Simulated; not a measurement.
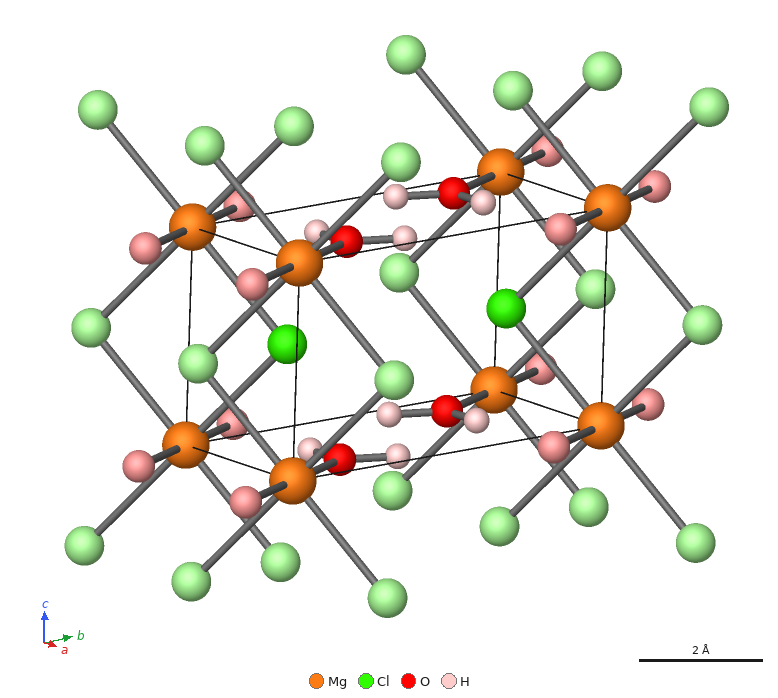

Ball-and-stick drawing of the structure, looking slightly off an axis. The wireframe shows the simulation cell. Neighbours across the faces are drawn wherever a bond reaches them, in fainter colours.

```
CELL_PARAMETERS angstrom
3.68440 4.25269 0.00000
3.68440 -4.25269 0.00000
0.54031 0.00000 -3.58107
ATOMIC_POSITIONS crystal
Mg 0.00000 0.00000 0.00000
Cl 0.23723 0.23723 0.44120
Cl 0.76277 0.76277 0.55880
O 0.23420 0.76580 0.00000
O 0.76580 0.23420 0.00000
H 0.40955 0.80195 0.97700
H 0.19805 0.59045 0.02300
H 0.59045 0.19805 0.02300
H 0.80195 0.40955 0.97700
```

Setup: DFT, PAW plane waves, PBE; a basis cut at 420 eV, 5×5×7 k-mesh, Fermi-Dirac smearing of 0.1 eV, no spin polarisation.

What net charge does each kind of atom have (Bader)?

Answer. Mg +1.73 e; H +0.60 e; Cl -0.82 e; O -1.24 e.

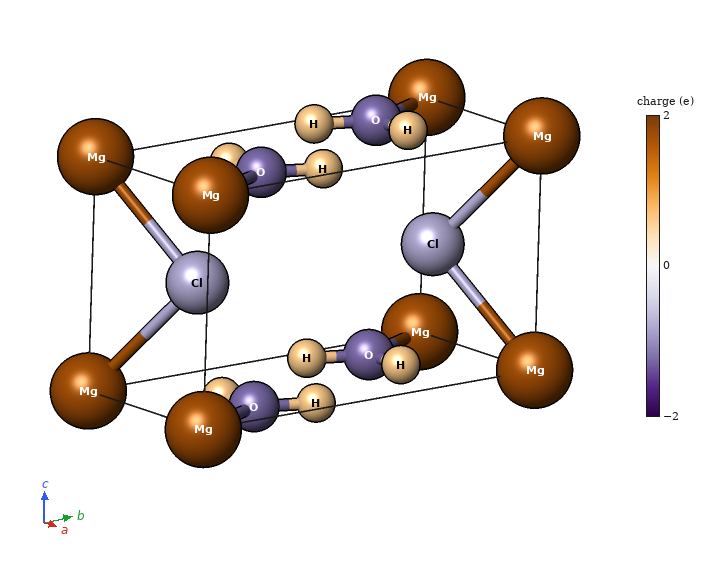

The atoms coloured by those charges.

Provenance: a measured structure from the Crystallography Open Database, scaled to 97.6 % of the listed volume; not relaxed. The program was used for an electronic-structure calculation on it.

Timing: the run behind this (9 atoms in its input) took 1.9 min of wall time on one thread (processor not recorded). The program was a development build.
